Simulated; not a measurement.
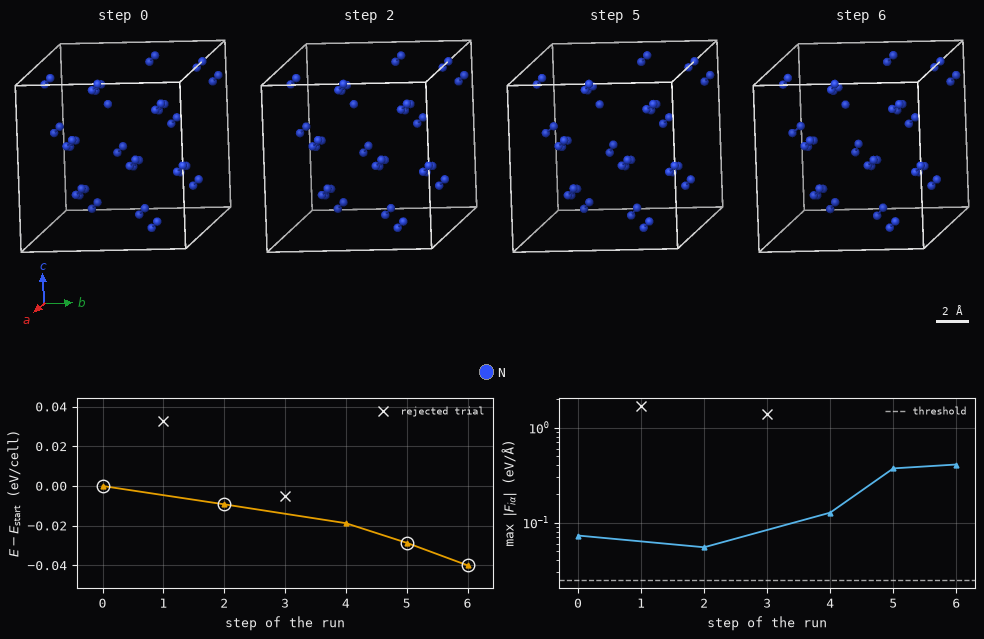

Frames of a relaxation of a defect cell of composition N (cell charge +1), marked on the history of the run. Style: ball-and-stick. Shown: the cell of the calculation (origin shifted), slightly off an axis.

Case: N vacancy (site f), charge +1, atoms relaxed at the host's cell.

All numbers below come from DFT PBEsol, scalar-relativistic, plane waves, PAW. (plane-wave cutoff 420 eV; k-point mesh 2 × 2 × 2; occupations gaussian; smearing width 0.01 eV; mesh shifted by (0.5, 0.5, 0.5); collinear spin; atoms relaxed in a fixed cell; force threshold 0.025 eV/Å; at most 45 steps)

**What happens along the run?**

The run was cut off at its time limit before the relaxation converged, so the last structure is only a point on the way. Over 4 accepted moves (6 points after the start) the energy falls by 40.0 meV per cell of the calculation. Largest force component: 0.073 eV/Å at the start, 0.41 eV/Å at the end. The line search rejected the trial steps at points 1, 3 of the run, counted from 0. The largest moves, 0.22 Å, are those of N atoms. The cell doesn't change. Cost: 7.8 min on 4 threads of Arm Neoverse V2, with other jobs on the host, peak memory 4.3 GiB. From step 0 to 2: N atoms move most (0.05 Å), energy −9.2 meV per cell of the calculation. From step 2 to 5: N atoms move most (0.10 Å), energy −19.4 meV per cell of the calculation. From step 5 to 6: N atoms move most (0.07 Å), energy −11.3 meV per cell of the calculation.

Limits of the set-up: the cell is charged, on a uniform background, and energies carry no finite-size correction.
